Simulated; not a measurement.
# Geometry relaxation of Si32F (charge −1) (part 1 of 3)

System: Si32F (defect cell, 33 atoms in the cell, total charge −1).
Method: DFT PBE, scalar-relativistic, plane waves, PAW, no spin polarisation.

The structure derives from a Materials Project entry. It belongs to a series of runs on one base structure; here: F interstitial, charge -1, atoms relaxed.

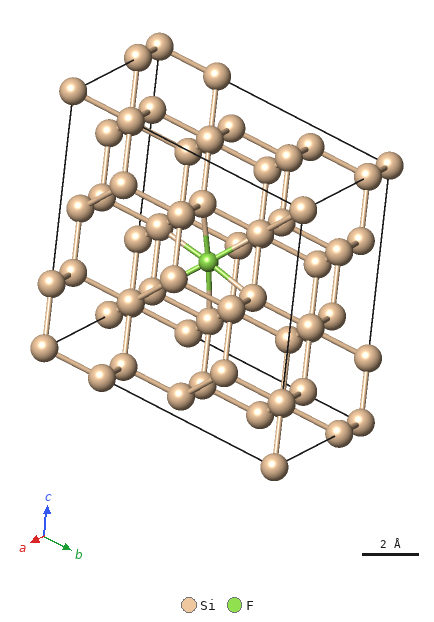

Fig. 1: The structure as given in the input (ball-and-stick view of the cell of the calculation, seen slightly off an axis). Near neighbours in the crystal (not all of them lie inside the picture): Si has 4 Si at 2.37 Å; Si has 1 F at 2.19 to 2.35 Å and 4 Si at 2.37 Å; F has 6 Si at 2.19 to 2.35 Å.

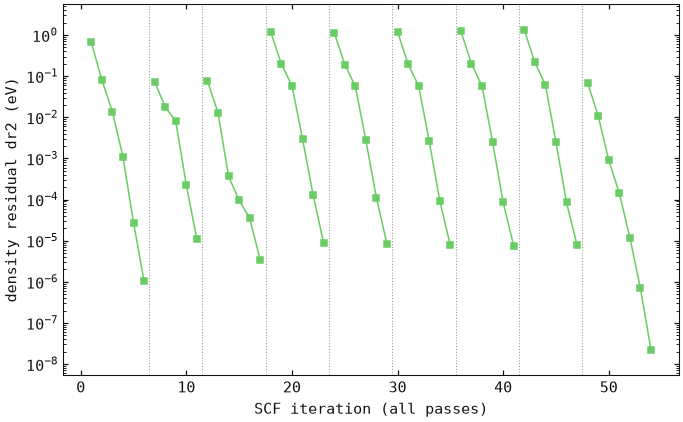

Fig. 2: Convergence of the self-consistent field: density residual dr2 against the SCF iteration. The dotted lines part the SCF passes of the relaxation: geometry steps, rejected trials and re-solves on a re-selected basis. The 9 passes take 5 to 7 iterations each, 54 in all.

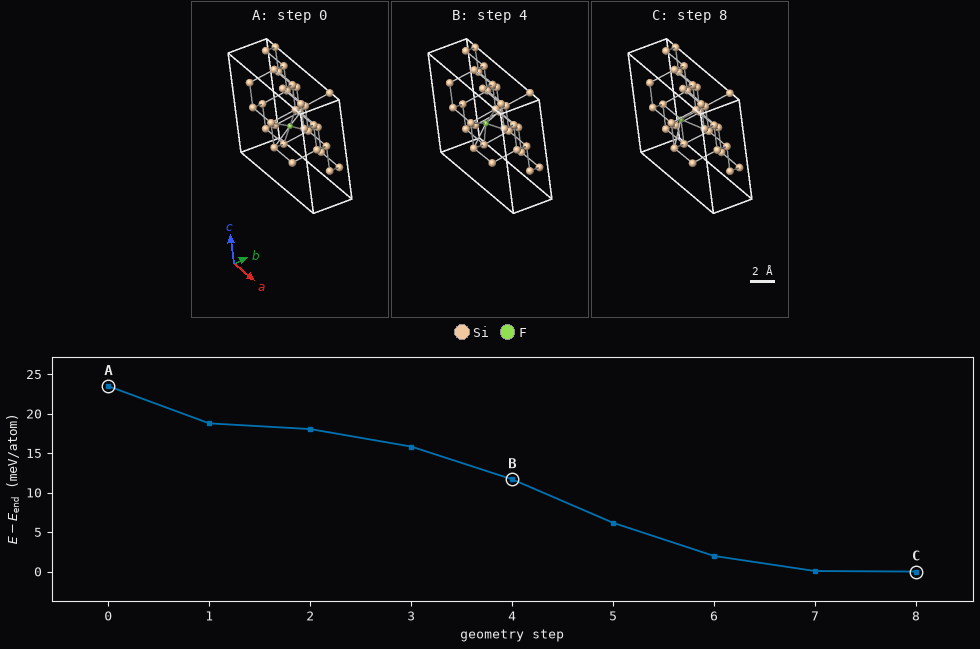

Fig. 3: Frames of the relaxation (ball-and-stick view of the cell of the calculation (origin shifted), seen slightly off an axis) above the curves, on which the letters mark them (the first geometry is step 0 here and step 1 in the log).

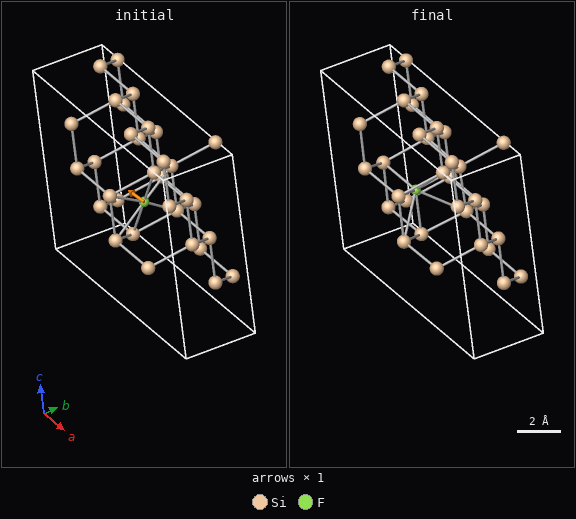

Fig. 4: Before (left) and after (right) the relaxation, at one scale (ball-and-stick view of the cell of the calculation (origin shifted), seen slightly off an axis). The orange arrows give the displacements, at true length. After 8 geometry steps the energy has fallen by 23.5 meV per atom. Largest force component: 0.69 eV/Å at the start, 0.0048 eV/Å at the end. F33 moves most: 1.10 Å. Largest moves by element: F 1.10 Å, Si 0.07 Å. The lattice vectors keep their values. Among the contacts that change: Si9–F33 3.506 → 2.352 Å, Si24–F33 2.221 → 2.774 Å, Si29–F33 2.263 → 2.774 Å, Si31–F33 2.348 → 2.774 Å. Among the angles that change: Si12–F33–Si31 177.8° → 125.3°, Si3–F33–Si24 176.1° → 125.3°, Si5–F33–Si29 175.4° → 125.3°. (Atoms are counted from 1 in the order of the input.)

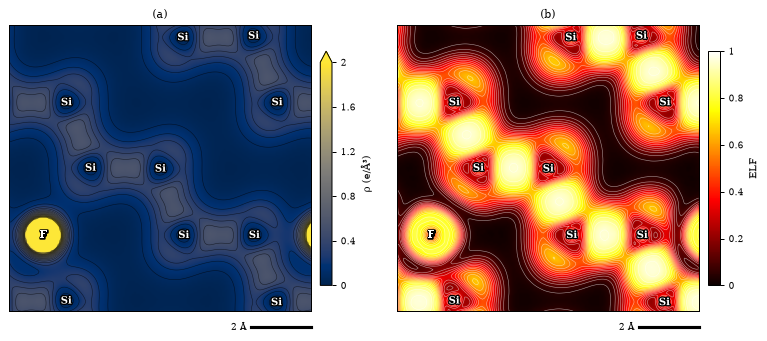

Fig. 5: (a) valence pseudo-density; (b) electron localisation function on the (001) plane of the calculation cell. Atoms in the plane: Si and F. Away from the nuclei the density in this plane falls to 0.02 e/Å³ at its lowest. The fields are those of the smooth PAW valence density.

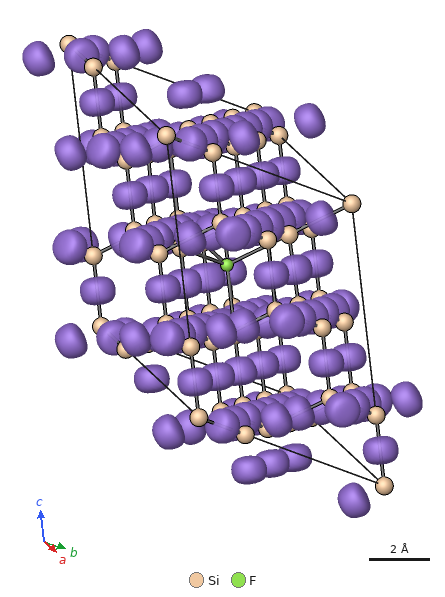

Fig. 6: Isosurface of the ELF at 0.85 (purple), seen slightly off an axis. Only the valence region is drawn (cores and ρ < 0.01 e/Å³ removed). Sticks mark near contacts. The outline is the calculation cell.

These pictures come from the run below.

### The input
```yaml
crystal:
  lattice:
    - [5.470093659, -5.470093659, -5.470093659]
    - [-5.470093659, -5.470093659, 5.470093659]
    - [-5.470093659, 5.470093659, -5.470093659]
  atoms:
    - { symbol: Si, position: [0.5, 0.75, 0.0] }
    - { symbol: Si, position: [0.5, 0.0, 0.75] }
    - { symbol: Si, position: [0.5, 0.25, 0.5] }
    - { symbol: Si, position: [0.25, 0.75, 0.25] }
    - { symbol: Si, position: [0.5, 0.5, 0.25] }
    - { symbol: Si, position: [0.25, 0.0, 0.0] }
    - { symbol: Si, position: [0.25, 0.25, 0.75] }
    - { symbol: Si, position: [0.0, 0.75, 0.5] }
    - { symbol: Si, position: [0.25, 0.5, 0.5] }
    - { symbol: Si, position: [0.0, 0.0, 0.25] }
    - { symbol: Si, position: [0.0, 0.25, 0.0] }
    - { symbol: Si, position: [0.75, 0.75, 0.75] }
    - { symbol: Si, position: [0.0, 0.5, 0.75] }
    - { symbol: Si, position: [0.75, 0.0, 0.5] }
    - { symbol: Si, position: [0.75, 0.25, 0.25] }
    - { symbol: Si, position: [0.75, 0.5, 0.0] }
    - { symbol: Si, position: [0.25, 0.75, 0.0] }
    - { symbol: Si, position: [0.25, 1.0, 0.75] }
    - { symbol: Si, position: [0.25, 0.25, 0.5] }
    - { symbol: Si, position: [0.0, 0.75, 0.25] }
    - { symbol: Si, position: [0.25, 0.5, 0.25] }
    - { symbol: Si, position: [1.0, 1.0, 1.0] }
    - { symbol: Si, position: [0.0, 0.25, 0.75] }
    - { symbol: Si, position: [0.75, 0.75, 0.5] }
    - { symbol: Si, position: [0.0, 0.5, 0.5] }
    - { symbol: Si, position: [0.75, 1.0, 0.25] }
    - { symbol: Si, position: [0.75, 0.25, 0.0] }
    - { symbol: Si, position: [0.5, 0.75, 0.75] }
    - { symbol: Si, position: [0.75, 0.5, 0.75] }
    - { symbol: Si, position: [0.5, 1.0, 0.5] }
    - { symbol: Si, position: [0.5, 0.25, 0.25] }
    - { symbol: Si, position: [0.5, 0.5, 0.0] }
    - { symbol: F, position: [0.6253157258, 0.5096983601, 0.5064981234] }
total_charge: -1
basis:
  ecutwfc: 420
  xc_grid: 2
kpoints:
  mp_grid: { grid: [2, 2, 2], shift: [0.5, 0.5, 0.5] }
hamiltonian:
  xc: pbe
scf:
  occupations: { method: gaussian, width: 0.02 }
output:
  forces: true
  stress: false
  eigenvalues: true
  write_density: true
  write_potential: true
  elf: true
  volumetric_format: npy
relax:
  adjacent_minimum: "off"
  f_tol: 0.02
  max_steps: 60
```

Launch command:
```bash
dft run input.yaml --threads 4 --pin off --max-ram 8192MiB --backend cpu --events-out ev --progress --plain --runs-dir out
```

### The program's output
```
Engine: dft, x86_64-unknown-linux-gnu
Pseudopotentials: kind: paw
Pseudopotential: Si, paw, valence charge 4, recommended cutoff 420 eV (normal), Si.paw
Pseudopotential: F, paw, valence charge 7, recommended cutoff 420 eV (normal), F.paw
Functional definition: PBE
  parameter kappa = 0.804
  parameter beta = 0.06672455060314922
  exchange = pbe_x(kappa = kappa, mu = beta*pi^2/3)
  correlation = pbe_c(beta = beta)
Crystal: 33 atoms, lattice volume = 654.703 Å³
Basis set: ecut = 420 eV, 12839 PW (Γ), exchange–correlation on 128×128×128 points (8 copies of the dense FFT grid, shifted against one another)
Bands: 101, of which v1, the nominal top of the filled ones, is band 68 counted from 1 (67 counted from 0)
Symmetry: 1 space group operations
Space group: P1 (ITA 1), of the structure as read, at distance tolerance 8.7e-5 Å
k-points: 4 of 8 (time reversal used)
Non-local potential: Si, projectors of the file, l = 0: 2, l = 1: 2, l = 2: 2
Non-local potential: F, projectors of the file, l = 0: 2, l = 1: 2, l = 2: 1
PAW form: soft (Blöchl's): semilocal exchange-correlation on the pseudo side does not see the compensation charge
PAW one-centre angular grid: Si, 110 points (default); XC on 64 Gauss nodes
PAW one-centre angular grid: F, 110 points (default); XC on 64 Gauss nodes
Initial density: superposition of atomic densities (neutral atoms scaled as one to the charged cell's electrons: chi_scale 0, normalization atom), corrected by the library's trained network
Initial wavefunctions: pseudopotential atomic-orbital guess
Functional: x = pbe(κ = 0.804, μ = 0.2195149727645171), c = pbe(β = 0.06672455060314922)
SCF iter   1: F=—  HF=-21145.993862 eV  |F-HF|=—  |Δ(HF+E_count)|=         —  Δρ=8.68e-3  dr2=6.66e-1  ethr=1.77e-3  ⟨swp⟩=6.5  Hψ=1931  notcnv=0  defer=59
preconditioner: auto → Resta (q_TF=auto, 2.100 Å⁻¹)  ε∞=5.5  [insulator: Δε(μ)=0.935 eV  Ē_g=7.889 eV  σ=0.020 eV  W_gap=1.00  n_scr=86 (ndim 8)  ℏωp=16.8 eV  f_vac=0.000  D(μ)=0.00/eV (n_scr^D=0)  ε∞_Penn≈5.5]
SCF iter   2: F=—  HF=-21145.884890 eV  |F-HF|=—  |Δ(HF+E_count)|=   1.09e-1  Δρ=4.88e-3  dr2=8.08e-2  ethr=4.89e-4  ⟨swp⟩=2.2  Hψ=783  notcnv=0  defer=91
SCF iter   3: F=—  HF=-21145.867897 eV  |F-HF|=—  |Δ(HF+E_count)|=   1.70e-2  Δρ=1.15e-3  dr2=1.36e-2  ethr=5.94e-5  ⟨swp⟩=2.0  Hψ=776  notcnv=0  defer=96
SCF iter   4: F=—  HF=-21145.865433 eV  |F-HF|=—  |Δ(HF+E_count)|=   2.46e-3  Δρ=3.35e-4  dr2=1.08e-3  ethr=9.97e-6  ⟨swp⟩=2.5  Hψ=505  notcnv=0  defer=96
SCF iter   5: F=—  HF=-21145.865034 eV  |F-HF|=—  |Δ(HF+E_count)|=   3.99e-4  Δρ=5.93e-5  dr2=2.74e-5  ethr=7.94e-7  ⟨swp⟩=2.0  Hψ=580  notcnv=0  defer=96
SCF iter   6: F=-21145.865070 eV  HF=-21145.865069 eV  |F-HF|=7.31e-7  |Δ(HF+E_count)|=   3.54e-5  Δρ=9.55e-6  dr2=1.02e-6  ethr=7.35e-9  ⟨swp⟩=21.8  Hψ=3949  notcnv=0
SCF 1 converged in 6 iterations: F = -21145.865070 eV  dr2 = 1.02e-6
  Residual-converged pass: ⟨swp⟩=1.0  Hψ=420  notcnv=0  max |occ|·‖R‖ = 7.0e-9 eV (tolerance 1.0e-8 eV)  dr2=1.02e-6  dr2_onsite=1.56e-8  max |Δocc| = 2.0e-307
  greatest PAW one-centre occupation: 0.941 electrons in one spin orbital (limit 2), on the F atom at site 32 (counted from 0), in its partial waves of l = 0
relax step   1: F+E_penalty+E_count = -21145.86506992 eV  Δ(F+E_penalty+E_count) = +0.000e0 eV  max|allowed force component| = 6.941e-1 eV/Å  Δτ_max = 0.0000 Å  (6 SCF iters, dr2 threshold 1.00e-5 eV, accepted)
Initial density: handed on by an earlier stage of this run
Initial wavefunctions: those handed on with the density
iter 1 solved again at ethr=5.34e-5 eV; its pass at ethr=3.10e-3 eV (dr2=7.26e-2 eV) is discarded
SCF iter   1: F=—  HF=-21146.038260 eV  |F-HF|=—  |Δ(HF+E_count)|=         —  Δρ=3.29e-3  dr2=7.28e-2  ethr=5.34e-5  ⟨swp⟩=2.0  Hψ=1218  notcnv=0  defer=95
preconditioner: auto → Resta (q_TF=auto, 2.100 Å⁻¹)  ε∞=5.5  [insulator: Δε(μ)=1.071 eV  Ē_g=7.923 eV  σ=0.020 eV  W_gap=1.00  n_scr=86 (ndim 8)  ℏωp=16.8 eV  f_vac=0.000  D(μ)=0.00/eV (n_scr^D=0)  ε∞_Penn≈5.5]
SCF iter   2: F=—  HF=-21146.024225 eV  |F-HF|=—  |Δ(HF+E_count)|=   1.40e-2  Δρ=1.87e-3  dr2=1.79e-2  ethr=5.34e-5  ⟨swp⟩=2.0  Hψ=618  notcnv=0  defer=95
SCF iter   3: F=—  HF=-21146.022279 eV  |F-HF|=—  |Δ(HF+E_count)|=   1.95e-3  Δρ=1.22e-3  dr2=7.95e-3  ethr=1.32e-5  ⟨swp⟩=2.0  Hψ=618  notcnv=0  defer=95
SCF iter   4: F=—  HF=-21146.020611 eV  |F-HF|=—  |Δ(HF+E_count)|=   1.67e-3  Δρ=2.01e-4  dr2=2.22e-4  ethr=5.84e-6  ⟨swp⟩=2.0  Hψ=596  notcnv=0  defer=95
SCF iter   5: F=-21146.020634 eV  HF=-21146.020628 eV  |F-HF|=5.98e-6  |Δ(HF+E_count)|=   1.65e-5  Δρ=3.84e-5  dr2=1.08e-5  ethr=2.21e-8  ⟨swp⟩=19.8  Hψ=4157  notcnv=0
SCF 2 converged in 5 iterations: F = -21146.020634 eV  dr2 = 1.08e-5
  greatest PAW one-centre occupation: 0.940 electrons in one spin orbital (limit 2), on the F atom at site 32 (counted from 0), in its partial waves of l = 0
relax step   2: F+E_penalty+E_count = -21146.02063350 eV  Δ(F+E_penalty+E_count) = -1.556e-1 eV  max|allowed force component| = 3.111e-1 eV/Å  Δτ_max = 0.0605 Å  (5 SCF iters, dr2 threshold 3.01e-5 eV, accepted)
SCF iter   1: F=—  HF=-21146.071799 eV  |F-HF|=—  |Δ(HF+E_count)|=         —  Δρ=3.22e-3  dr2=7.61e-2  ethr=5.51e-5  ⟨swp⟩=3.0  Hψ=1000  notcnv=0  defer=96
preconditioner: auto → Resta (q_TF=auto, 2.100 Å⁻¹)  ε∞=5.5  [insulator: Δε(μ)=1.068 eV  Ē_g=7.902 eV  σ=0.020 eV  W_gap=1.00  n_scr=86 (ndim 8)  ℏωp=16.8 eV  f_vac=0.000  D(μ)=0.00/eV (n_scr^D=0)  ε∞_Penn≈5.5]
SCF iter   2: F=—  HF=-21146.049559 eV  |F-HF|=—  |Δ(HF+E_count)|=   2.22e-2  Δρ=1.40e-3  dr2=1.28e-2  ethr=5.51e-5  ⟨swp⟩=2.0  Hψ=644  notcnv=0  defer=96
SCF iter   3: F=—  HF=-21146.044678 eV  |F-HF|=—  |Δ(HF+E_count)|=   4.88e-3  Δρ=2.57e-4  dr2=3.64e-4  ethr=9.44e-6  ⟨swp⟩=2.0  Hψ=595  notcnv=0  defer=96
SCF iter   4: F=—  HF=-21146.044503 eV  |F-HF|=—  |Δ(HF+E_count)|=   1.75e-4  Δρ=1.44e-4  dr2=9.64e-5  ethr=2.67e-7  ⟨swp⟩=2.0  Hψ=580  notcnv=0  defer=96
SCF iter   5: F=—  HF=-21146.044496 eV  |F-HF|=—  |Δ(HF+E_count)|=   6.71e-6  Δρ=8.48e-5  dr2=3.49e-5  ethr=7.09e-8  ⟨swp⟩=2.0  Hψ=580  notcnv=0  defer=96
SCF iter   6: F=-21146.044491 eV  HF=-21146.044492 eV  |F-HF|=1.36e-6  |Δ(HF+E_count)|=   4.12e-6  Δρ=2.42e-5  dr2=3.37e-6  ethr=4.45e-9  ⟨swp⟩=17.0  Hψ=3579  notcnv=0
SCF 3 converged in 6 iterations: F = -21146.044491 eV  dr2 = 3.37e-6
relax step   3: F+E_penalty+E_count = -21146.04449070 eV  Δ(F+E_penalty+E_count) = -2.386e-2 eV  max|allowed force component| = 2.382e-1 eV/Å  Δτ_max = 0.0511 Å  (6 SCF iters, dr2 threshold 6.05e-6 eV, accepted)
iter 1 solved again at ethr=8.48e-4 eV; its pass at ethr=3.10e-3 eV (dr2=1.15e0 eV) is discarded
```

Run time: the PBE relaxation behind this (33 atoms in its input) needed 74 s on 4 threads of AMD EPYC 9R14 (Zen 4), with a peak memory of 1.6 GiB. The host was shared with other jobs. The program was a development build.
